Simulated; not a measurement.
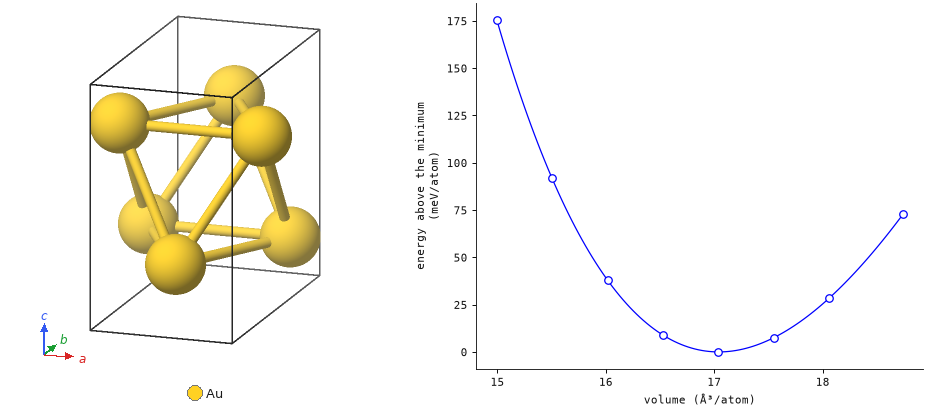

Plotted: energy above the minimum against volume for Au, space group Cmcm (No. 63). The conventional cell is drawn beside the plot.

The given structure:
```cif
data_structure
_symmetry_space_group_name_H-M 'P 1'
_symmetry_Int_Tables_number 1
_cell_length_a 2.8850
_cell_length_b 2.8850
_cell_length_c 4.8007
_cell_angle_alpha 90.000
_cell_angle_beta 90.000
_cell_angle_gamma 121.485
_cell_volume 34.08
loop_
_atom_site_label
_atom_site_type_symbol
_atom_site_fract_x
_atom_site_fract_y
_atom_site_fract_z
_atom_site_occupancy
Au1 Au 0.66386 0.33614 0.25000 1
Au2 Au 0.33614 0.66386 0.75000 1
```

Method: third-order Birch-Murnaghan fit to density functional energies at scaled volumes of the given relaxed cell, shape and atoms relaxed at each volume; energies count from the fitted minimum; plane waves with PAW datasets, Γ-centred k mesh. Level: PBEsol, no spin polarisation.

- wave cutoff: 420 eV
- k mesh: 16×16×10
- occupations: Gaussian
- smearing width: 0.1 eV

From this curve and the settings, what does the calculation give for the pressure at the same points?

The pressure falls from 31.71 GPa at volume 14.993 Å³/atom to −12.29 GPa at 18.741 Å³/atom, and changes sign near 17.04 Å³/atom.

| volume (Å³/atom) | pressure (GPa) |
| --- | --- |
| 14.993 | 31.71 |
| 15.504 | 21.25 |
| 16.015 | 12.70 |
| 16.527 | 5.71 |
| 17.038 | 0.02 |
| 17.549 | −4.63 |
| 18.060 | −8.40 |
| 18.741 | −12.29 |

Wall-clock times with 2 atoms in the input, where recorded: PBEsol cell relaxation, 60 s on one thread of AMD EPYC 7R13 (Zen 3); PBEsol fixed-volume relaxation (7 runs), 93 s to 2.6 min each on one thread of Intel Xeon at 2.5 GHz (Skylake/Cascade Lake). Each time covers all that its run computed. The hosts were shared, so the times are rough. The program was a development build.
